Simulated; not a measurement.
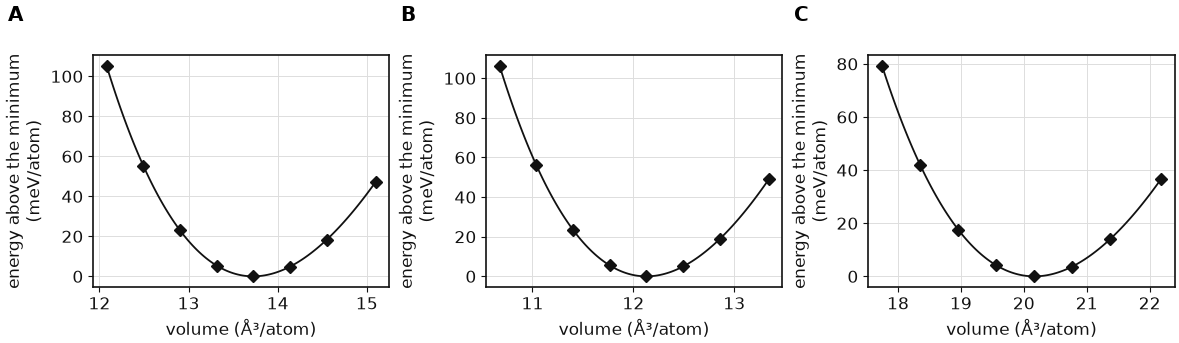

Each panel shows the energy above the minimum against volume for one of these solids: NiGe, Pnma (No. 62); ZnInGaO₄, R3m (No. 160); ZnS, P3m1 (No. 156).

How it was computed, with an electronic-structure code: third-order Birch-Murnaghan fit to density functional energies at scaled volumes of the given relaxed cell, shape and atoms relaxed at each volume (as far as symmetry leaves them free); energies count from the fitted minimum; plane waves with PAW datasets, Γ-centred k mesh. Level: PBE, no spin polarisation.

**Match the panels to the solids.**

A is NiGe (energy above the minimum from 0.0 meV/atom to 105.2 meV/atom, V0 13.72 Å³/atom, B0 133 GPa); B is ZnInGaO₄ (energy above the minimum from 0.0 meV/atom to 106.3 meV/atom, V0 12.13 Å³/atom, B0 154 GPa); C is ZnS (energy above the minimum from 0.0 meV/atom to 79.3 meV/atom, V0 20.17 Å³/atom, B0 69.4 GPa).

For NiGe, limits of the calculation: no spin polarisation, a magnetic state may lie lower.

Time and hardware: 24 of the runs behind this (inputs of 7 to 20 atoms) took 91 s to 5.5 min of wall time each (median 2.2 min), on 2 to 4 threads of various Arm Neoverse and Intel Xeon processors. The hosts were shared, so the times are rough. The program was a development build.
